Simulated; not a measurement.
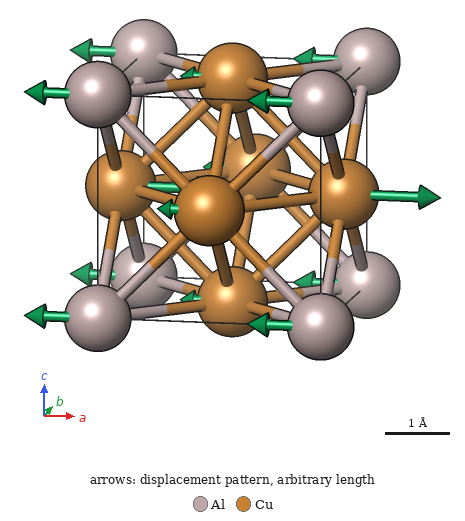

One vibrational mode of solid AlCu3 at the zone centre. Displacements are drawn as green arrows; their common scale and sign are arbitrary. Style: ball-and-stick. Shown: the cell of the calculation, slightly off an axis.

Computed with an electronic-structure code, DFT LDA, scalar-relativistic, plane waves, PAW. (plane-wave cutoff 420 eV; k-point mesh 12 × 12 × 12; occupations fermi dirac; smearing width 0.15 eV; no spin polarisation)

The frequencies depend somewhat on the k-mesh and the smearing.

> What mode is this, and where does it lie in the spectrum?

This is the T₁u mode (triply degenerate; one member of the set is drawn) at 25.2 meV, optical level 2 of 3, counted from below, infrared-active by symmetry. All motion is along a; the kinetic energy is shared as Cu 86 %, Al 14 %. In this calculation the crystal has no gap, so free carriers would screen its infrared response.

Time and hardware: a run of the LDA phonon calculation behind this took 2.5 min of wall time on one thread of Intel Xeon Platinum 8488C (Sapphire Rapids), with a peak memory of 2 GiB. The host was shared, and the program was a development build.
